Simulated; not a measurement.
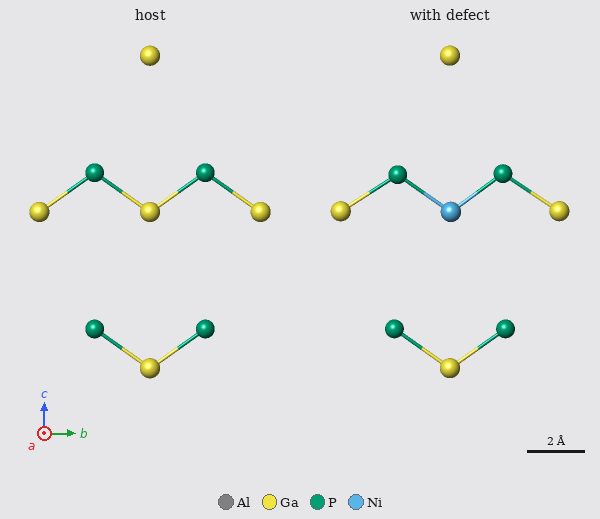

Left: perfect AlGaP2. Right: the same region with one point defect, after relaxing the atoms in a supercell of 32 sites. The picture is a ball-and-stick view of the atoms within 6.0 Å of one point, in a slice 3.4 Å thick across the line of sight, seen along the a axis.

These are results of DFT PBE, scalar-relativistic, plane waves, PAW, not measurements. Set-up: plane-wave cutoff 420 eV; k-point mesh 2 × 2 × 2; occupations gaussian; smearing width 0.01 eV; mesh shifted by (0.5, 0.5, 0.5); collinear spin. The cell is small and the k-mesh coarse, so the numbers are rough. A uniform background neutralises the charged cell. The axes drawn are those of the host's conventional cell.

Question: Which defect is it?

Answer: A gallium atom is replaced by nickel.

The charge state of the cell is −1.

Question: What does the relaxation do around it?

Answer: In the host the Ga atom has 4 P at 2.39 Å; the Ni atom ends with 4 P at 2.28 Å. Of the host's atoms, a phosphorus atom moves furthest from its site, by 0.13 Å.

Wall time of the runs with 32 atoms in the input, where recorded: PBE single point, 7.1 s; PBE relaxation, 4.1 min. They ran on 4 threads of Arm Neoverse V2. The times give a sense of scale, and aren't a controlled comparison. The machines were shared with other jobs. The program was a development build.
